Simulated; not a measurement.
Consider MgO.

Input

```
crystal:
  lattice:
    - [3.3077869865, 0.0, 0.0]
    - [-1.6538934933, 2.8646275606, 0.0]
    - [0.0, 0.0, 4.98288167]
  atoms:
    - { symbol: Mg, position: [0.6666666667, 0.3333333333, 0.50215974] }
    - { symbol: Mg, position: [0.3333333333, 0.6666666667, 0.00215974] }
    - { symbol: O, position: [0.6666666667, 0.3333333333, 0.90244026] }
    - { symbol: O, position: [0.3333333333, 0.6666666667, 0.40244026] }
hamiltonian:
  xc: pbe
  pseudopotentials: { kind: paw }
kpoints:
  mp_grid: { grid: [9, 9, 6] }
scf:
  occupations: { method: fermi_dirac, width: 0.05 }
output:
  forces: true
  stress: true
  eigenvalues: true
  write_density: true
  write_potential: true
  elf: true
  volumetric_format: npy
```

Command:

```sh
dft run input.yaml --threads 2 --pin off --max-ram 5120MiB --backend cpu --events-out ev --progress --plain --runs-dir out
```

Below, planes, directions and counts refer to the conventional cell (a = 3.31 Å, b = 3.31 Å, c = 4.98 Å, α = 90.00°, β = 90.00°, γ = 120.00°).

Space group P6₃mc; a cell that goes back to a database of computed crystals (as listed there, or changed since), not necessarily the ambient phase; computed pressure about 3 GPa in this cell.

These are results of Kohn-Sham DFT of a periodic cell, PBE, built-in PAW, not measurements.

Question: What will maps of the valence pseudo-density and electron localisation function show?

Answer: Mg–O (1.99 Å): the density is about 0.43 e/Å³ at the midpoint; the ELF peaks at about 0.85 in the valence shell of O, 0.7 Å from its nucleus, and is about 0.35 at the midpoint (a largely ionic contact).

Question: Does the calculation give a band gap?

Answer: It is gapped, with a Kohn–Sham gap of 3.5 eV at the computed k-points, an upper bound to the gap of this method.

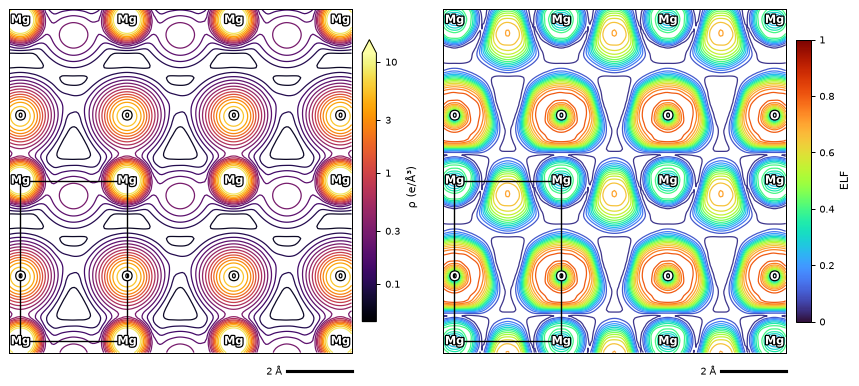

Computed valence pseudo-density and electron localisation function on the (010) plane of the conventional cell, in this order. 

In a PAW calculation such maps are meaningful between the atoms, not at the nuclei.

A run of the PBE single point behind this (4 atoms in its input) took 4.6 s on 2 threads of Arm Neoverse N1, with a peak memory of 0.38 GiB. The host was shared with other jobs. The program was a development build.
